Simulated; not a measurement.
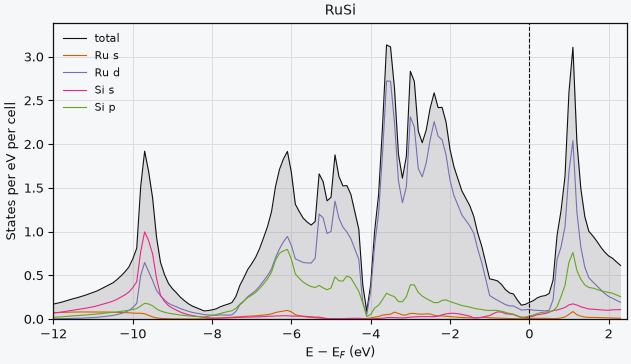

Density of states of CsCl-type RuSi, space group Pm-3m, 2 atoms in the cell (cubic a = 2.916 Å). Level of theory: LDA, Ru d U = 3 eV, built-in PAW, spin-orbit coupling, no magnetisation, 9×9×9 k mesh in the self-consistent step, 420 eV cutoff, Gaussian smearing of 0.15 eV. Energies are counted from the Fermi level. The partial curves are projected on Löwdin-orthogonalised atomic shells.

It is a metal. The density of states at the Fermi level is about 0.19 per eV and cell (mean within 0.25 eV), or 0.097 per atom. By projected weight, the states within 0.3 eV of the Fermi level are Ru d (55 %), Si p (23 %) and Si s (18 %).

The density of states comes from the program's own step for it, whose mesh and broadening can differ from those of the self-consistent step. The PAW data sets were made with another functional. The cell is at −9 GPa in this functional. The cell comes from a database of computed structures, and whether it is the stable form of this composition wasn't checked.

The run behind this (2 atoms in its input) took 19 s of wall time on one thread of Arm Neoverse V2, with a peak memory of 0.42 GiB. The command was `dft run input.yaml --threads 1 --pin off --max-ram 2560MiB --backend cpu --events-out ev --progress --plain --runs-dir out`. The host was shared, and the program was a development build.
